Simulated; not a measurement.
# A series of single points on Ti

System: Ti (8 atoms in the cell).
Method: DFT r2SCAN, scalar-relativistic, plane waves, PAW, no spin polarisation.

The 8 runs differ only in the geometry, by a shift of atoms along one path in a fixed cell. The shift s is measured from run 5: Ti1 moves along the Cartesian direction (0.71, 0.71, 0.00). The structure derives from an entry of the Crystallography Open Database.

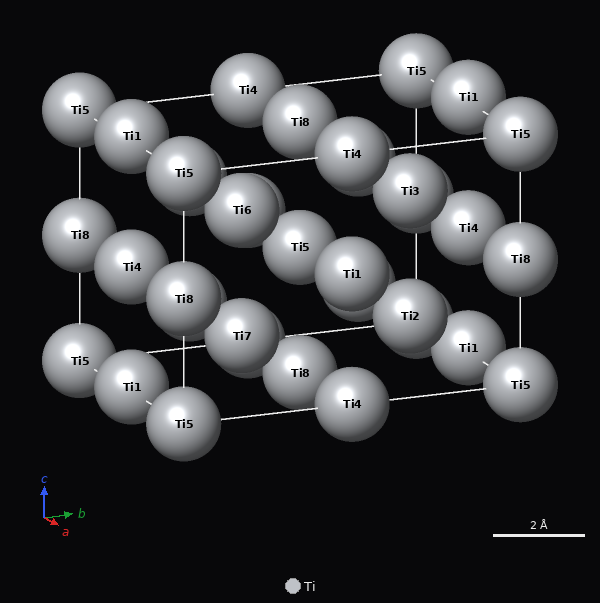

Figure 1. The structure of run 5 (spheres-only view of the cell 2 times as large as that of the calculation, set on its symmetry axes, seen slightly off an axis; atoms are numbered from 1 in the order of the input). An atom can appear more than once, as a periodic image.

## Input of run 5
```yaml
crystal:
  lattice:
    - [4.06, -4.06, 0.0]
    - [4.06, 0.0, 4.06]
    - [0.0, -4.06, 4.06]
  atoms:
    - { symbol: Ti, position: [0.5, 0.0208997078, -0.0208997078] }
    - { symbol: Ti, position: [0.5, 0.0, 0.5] }
    - { symbol: Ti, position: [0.5, 0.5, 0.0] }
    - { symbol: Ti, position: [0.5, 0.5, 0.5] }
    - { symbol: Ti, position: [0.0, 0.0, 0.0] }
    - { symbol: Ti, position: [0.0, 0.0, 0.5] }
    - { symbol: Ti, position: [0.0, 0.5, 0.0] }
    - { symbol: Ti, position: [0.0, 0.5, 0.5] }
basis:
  ecutwfc: 500
kpoints:
  mp_grid: { grid: [10, 10, 10] }
hamiltonian:
  xc: r2scan
scf:
  occupations: { method: gaussian, width: 0.15 }
output:
  forces: true
  stress: true
  eigenvalues: true
```

Command:
```bash
dft run input.yaml --threads 2 --pin off --max-ram 5120MiB --backend cpu --events-out ev --progress --plain --runs-dir out
```

Lattice vectors (Å) and fractional positions of run 5:
```
   4.060000   -4.060000    0.000000
   4.060000    0.000000    4.060000
   0.000000   -4.060000    4.060000
Ti  0.500000  0.020900 -0.020900
Ti  0.500000  0.000000  0.500000
Ti  0.500000  0.500000  0.000000
Ti  0.500000  0.500000  0.500000
Ti  0.000000  0.000000  0.000000
Ti -0.000000  0.000000  0.500000
Ti -0.000000  0.500000  0.000000
Ti -0.000000  0.500000  0.500000
```

Run 6 differs from it as follows:
```diff
-    - { symbol: Ti, position: [0.5, 0.0208997078, -0.0208997078] }
+    - { symbol: Ti, position: [0.5, 0.0261246348, -0.0261246348] }
```

## Results, with one run withheld

| run | shift s of Ti1 (Å) | free energy per atom, from the lowest run given (meV) | pressure (GPa) | force along the path (eV/Å) |
| --- | --- | --- | --- | --- |
| 1 | −0.4200 | 28.35 | 4.97 | 1.786 |
| 2 | −0.3000 | 8.49 | 4.61 | 0.903 |
| 3 | −0.1800 | 0.00 | 4.43 | 0.263 |
| 4 | −0.0300 | 1.25 | 4.46 | −0.405 |
| 5 | 0.0000 | 3.05 | 4.50 | −0.557 |
| 6 | 0.0300 | ? | ? | ? |
| 7 | 0.1200 | 16.76 | 4.77 | −1.313 |
| 8 | 0.1500 | 22.11 | 4.86 | −1.542 |

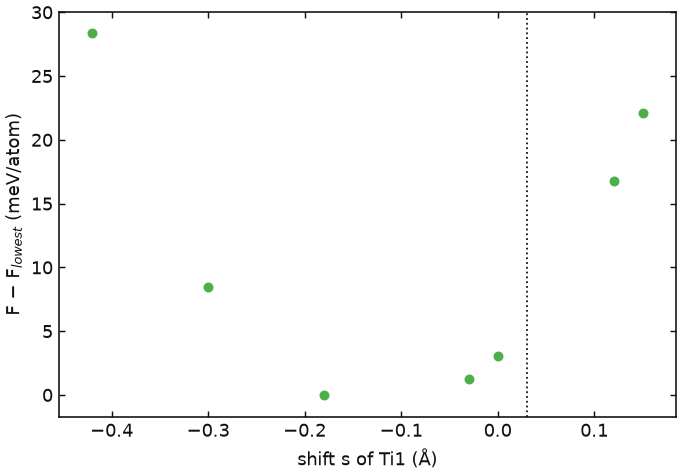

Figure 2. Free energy per atom of the runs given; the dotted line marks run 6.

What should run 6 give?

A cubic polynomial in the coordinate, fitted to the 7 runs given, misses them by at most 0.46 meV per atom. With x = s + 0.0943, it reads F = −1.2975 + 18.053 x + 322.39 x² − 34.665 x³ (meV per atom). At run 6 it gives 5.86 meV per atom, and the run itself gives 5.45. The slope of the fit gives a force −dF/ds of −0.773 eV/Å along the path (summed over the atoms that move), and the printed forces give −0.723 eV/Å. The fit has its minimum at s = −0.1222 Å.

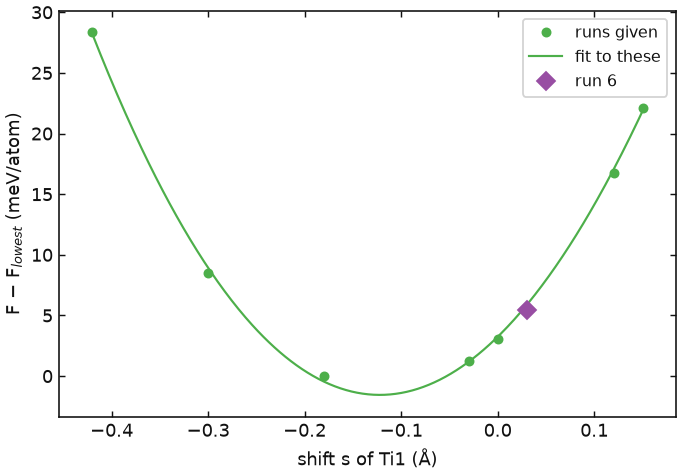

Figure 3. The fit and the withheld run.

## Output, shortened to warnings, some set-up lines, iterations and results (run 6)
```
Basis set: ecut = 500 eV, 3479 PW (Γ), exchange–correlation on 180×180×180 points (64 copies of the dense FFT grid, shifted against one another)
Symmetry: 4 space group operations
k-points: 171 of 1000 (time reversal used)
Initial density: superposition of atomic densities (neutral atoms: chi_scale 0, normalization atom), corrected by the library's trained network
[...]
SCF iter   1: F=—  HF=-20034.150703 eV  |F-HF|=—  |Δ(HF+E_count)|=         —  Δρ=1.48e-2  dr2=2.65e-1  dr2_τ=7.30e-2  ethr=1.77e-3  ⟨swp⟩=5.3  Hψ=37375  notcnv=0
SCF iter   2: F=—  HF=-20034.337524 eV  |F-HF|=—  |Δ(HF+E_count)|=   1.87e-1  Δρ=4.97e-3  dr2=3.21e-2  dr2_τ=2.70e-3  ethr=2.76e-4  ⟨swp⟩=2.0  Hψ=19700  notcnv=0  defer=182
SCF iter   3: F=—  HF=-20034.337392 eV  |F-HF|=—  |Δ(HF+E_count)|=   1.32e-4  Δρ=1.98e-3  dr2=5.16e-3  dr2_τ=5.26e-4  ethr=3.34e-5  ⟨swp⟩=2.9  Hψ=18737  notcnv=0  defer=182
SCF iter   4: F=—  HF=-20034.340550 eV  |F-HF|=—  |Δ(HF+E_count)|=   3.16e-3  Δρ=2.43e-3  dr2=1.61e-2  dr2_τ=6.00e-4  ethr=5.38e-6  ⟨swp⟩=2.1  Hψ=13301  notcnv=0  defer=182  …
SCF iter   5: F=—  HF=-20034.339951 eV  |F-HF|=—  |Δ(HF+E_count)|=   5.99e-4  Δρ=3.37e-4  dr2=1.58e-4  dr2_τ=5.97e-6  ethr=5.38e-6  ⟨swp⟩=2.0  Hψ=12202  notcnv=0  defer=182
SCF iter   6: F=—  HF=-20034.340011 eV  |F-HF|=—  |Δ(HF+E_count)|=   5.97e-5  Δρ=3.82e-4  dr2=3.72e-4  dr2_τ=1.45e-5  ethr=1.65e-7  ⟨swp⟩=2.1  Hψ=13399  notcnv=0  defer=182
SCF iter   7: F=—  HF=-20034.339981 eV  |F-HF|=—  |Δ(HF+E_count)|=   3.02e-5  Δρ=7.15e-5  dr2=6.71e-6  dr2_τ=4.40e-7  ethr=1.65e-7  ⟨swp⟩=2.0  Hψ=12223  notcnv=0  defer=182
SCF iter   8: F=—  HF=-20034.340072 eV  |F-HF|=—  |Δ(HF+E_count)|=   9.09e-5  Δρ=2.16e-5  dr2=1.02e-6  dr2_τ=3.85e-8  ethr=6.99e-9  ⟨swp⟩=3.0  Hψ=20208  notcnv=0  defer=182
SCF iter   9: F=—  HF=-20034.340072 eV  |F-HF|=—  |Δ(HF+E_count)|=   1.78e-7  Δρ=3.29e-5  dr2=3.34e-6  dr2_τ=1.02e-7  ethr=1.06e-9  ⟨swp⟩=2.0  Hψ=12617  notcnv=0  defer=182  …
SCF iter  10: F=-20034.340072 eV  HF=-20034.340072 eV  |F-HF|=1.17e-8  |Δ(HF+E_count)|=   1.99e-7  Δρ=3.56e-6  dr2=2.22e-8  dr2_τ=9.92e-10  ethr=1.04e-10  ⟨swp⟩=6.0  Hψ=34964 …
SCF 1 converged in 10 iterations: F = -20034.340072 eV  dr2 = 2.22e-8
SCF converged after 10 iterations
Free energy (F): -20034.340072 eV
Harris-Foulkes:  -20034.340072 eV  (|F-HF|=1.17e-8)
Internal energy: -20034.206385 eV  (E = F + TS)
E sigma→0 (E₀):  -20034.273228 eV
Entropy (-TS):   -0.133687 eV (-16.711 meV/atom)
Fermi energy:    13.853578 eV
--- Per-component energies (eV) ---
  E_band       = -1302.231847
  E_kinetic    = 2188.532275
  E_local      = -6322.399516  (includes V_loc(G=0)·N_el)
  E_nonlocal   = 59.645153
  E_hartree    = 2603.658265
  E_xc         = -744.911614
  E_vxc        = -1065.312958  (∫ρ·V_xc dr)
  E_paw        = -8455.376658  (= ΣΔE_a)
  E_vpaw       = -1443.482061  (= ΣTr[D̂ρ^β])
  E_aug_tail   = 0.000634  (compensation charges beyond the density's cutoff)
  E_vtau       = 73.476056  (kinetic-family band-sum trace: ∫τ·v_τ [+ j·A + Jᵃ·Aᵃ] dr)
  E_ewald      = -9361.327266
  E_core_change = -2.027657  (= ΣΔE_core)
  E_smearing   = -0.133687  (= −TS)
  E_closure    = 0.000000  (closes the sum)
  Σ components = -20034.340072   (vs F -20034.340072, Δ=0.00e0)
--- Forces (eV/Å), atoms counted from 1 ---
  atom   1  Ti    -0.51103603    -0.51103603     0.00000000
  atom   2  Ti     0.04214965     0.13744822    -0.07800856
  atom   3  Ti     0.13744822     0.04214965     0.07800856
  atom   4  Ti     0.22812432     0.22812432     0.00000000
  atom   5  Ti     0.05997861     0.05997861     0.00000000
  atom   6  Ti     0.13744822     0.04214965    -0.07800856
  atom   7  Ti     0.04214965     0.13744822     0.07800856
  atom   8  Ti    -0.13624406    -0.13624406     0.00000000
  max |Σ_I F_I| component: 1.86e-5 eV/Å
--- Stress (GPa, compression-positive) ---
        4.587264       0.189214       0.000000
        0.189214       4.587264       0.000000
        0.000000       0.000000       4.464099
  P = ⅓ Tr σ = 4.5462 GPa (45.462 kbar)
```

Cost: 8 timed runs behind this (r2SCAN single point; inputs of 8 atoms) took 96 s to 1.8 min of wall time each (median 1.7 min), on 2 threads of Intel Xeon Platinum 8375C (Ice Lake). The hosts were shared, so the times are rough. The program was a development build.
